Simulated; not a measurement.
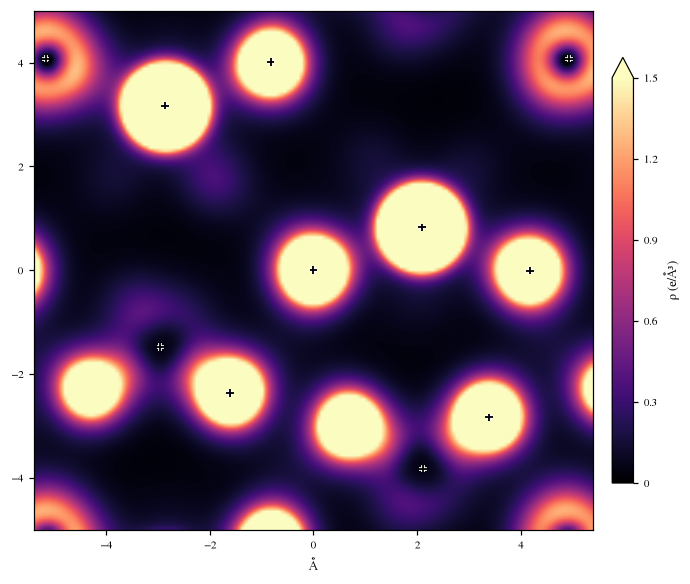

The valence charge density (pseudo) on a plane through atoms (crosses mark nuclei in the plane).

All numbers below come from DFT PBEsol, scalar-relativistic, plane waves, PAW.

Candidates:
A. Mg$_{15}$InO$_{16}$ (cell charge +1, with a compensating background) (cell with a defect), a = 7.30 Å, b = 7.30 Å, c = 7.30 Å, α = 109.47°, β = 109.47°, γ = 109.47°. 
B. Hf$_{6}$Si$_{6}$SO$_{23}$ (cell with a defect), a = 6.58 Å, b = 6.58 Å, c = 10.09 Å, α = 109.04°, β = 109.04°, γ = 90.00°. 
C. Ga$_{16}$As$_{15}$ (cell with a defect), a = 9.80 Å, b = 9.80 Å, c = 9.80 Å, α = 109.47°, β = 109.47°, γ = 109.47°. Spin-polarised.

> Which system is this?

Candidate B: Hf$_{6}$Si$_{6}$SO$_{23}$ on the (110) plane of the calculation cell, which holds Hf, Si, S and O.

Cost: 3 timed runs behind this (PBEsol relaxation; inputs of 31 to 36 atoms) took 12 s to 5.5 min of wall time each, on 8 threads of Arm Neoverse V1 or Arm Neoverse V2. The hosts were shared, so the times are rough. The program was a development build.
